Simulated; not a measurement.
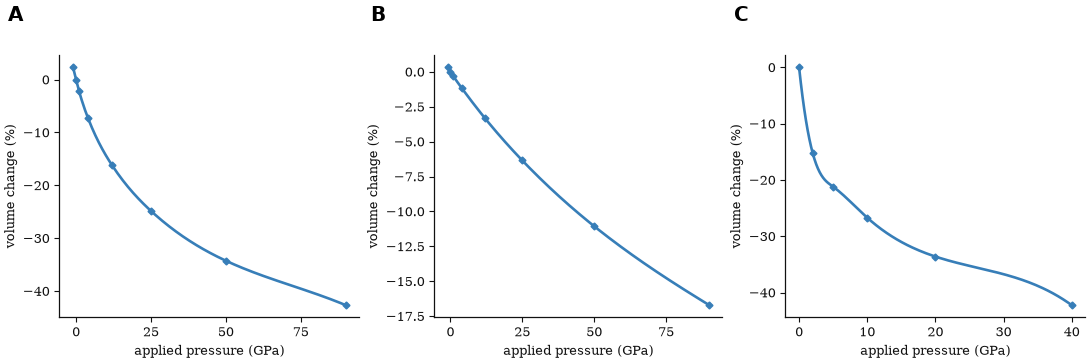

Each panel shows the volume change against applied pressure for one of these solids: GaSb, F-43m (No. 216), 30.0 Å³/atom; TaN, Fm-3m (No. 225), 10.8 Å³/atom; ZrS₂, P-3m1 (No. 164), 26.5 Å³/atom.

Calculation: volume, enthalpy and cell of a crystal along a series of hydrostatic pressures at zero temperature, keeping its symmetry; changes are against the given cell; the k mesh follows the cell and the gap; plane waves with PAW datasets, Γ-centred k mesh; energies extrapolated to zero smearing. Level: PBE, no spin polarisation.

### Match the panels to the solids.

A is GaSb (volume change from −42.66 % to 2.32 %); B is TaN (volume change from −16.71 % to 0.32 %); C is ZrS₂ (volume change from −42.23 % to 0.00 %).

For GaSb, limits of the calculation: a crossing between the sampled k points may be missed; the gap is small or closes, and spin-orbit coupling could change it; far from the equilibrium volume.

For TaN, limits of the calculation: far from the equilibrium volume.

For ZrS₂, limits of the calculation: a crossing between the sampled k points may be missed; narrow smearing for a metal; weakly bound, no dispersion correction.

Time and hardware: 22 timed runs behind this (inputs of 2 to 3 atoms) took 1.4 to 79 s of wall time each (median 20 s), on 1 to 4 threads of various Arm Neoverse and Intel Xeon processors. The hosts were shared, so the times are rough. The program was a development build.
